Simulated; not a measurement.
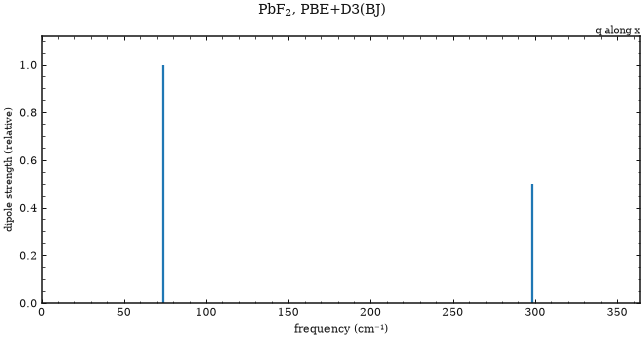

The figure shows the polar optical modes, transverse and longitudinal, approaching the zone centre along x for PbF₂, space group Fm-3m (No. 225). The spectrum is scaled to its strongest line.

The given structure:
```yaml
crystal:
  lattice:
    - [0.00000, 3.02972, 3.02972]
    - [3.02972, 0.00000, 3.02972]
    - [3.02972, 3.02972, 0.00000]
  atoms:
    - { symbol: Pb, position: [0.00000, 0.00000, 0.00000] }
    - { symbol: F, position: [0.25000, 0.25000, 0.25000] }
    - { symbol: F, position: [0.75000, 0.75000, 0.75000] }
```

Method: optical phonons of an insulator on the approach to the zone centre along x, y and z with the field of polar modes, imaginary frequencies are negative; plane waves with PAW datasets. Level: PBE with D3(BJ), no spin polarisation.

wave cutoff 420 eV; k mesh 8×8×8; occupations fixed; pressure −3 GPa.

### Which of the stronger lines are transverse and which longitudinal?

The transverse (TO, twofold) lines lie at 73.7 and the longitudinal (LO) ones at 298.4 cm⁻¹, the same along x, y and z by the cubic symmetry.

The PBE+D3(BJ) phonon run behind this needed 89 s of wall time on one thread of Arm Neoverse N1, with a peak memory of 0.61 GiB. The command was `dft run input.yaml --threads 1 --pin off --max-ram 1228MiB --backend cpu --events-out ev --progress --plain --runs-dir out`. The host was shared with other jobs. The program was a development build.
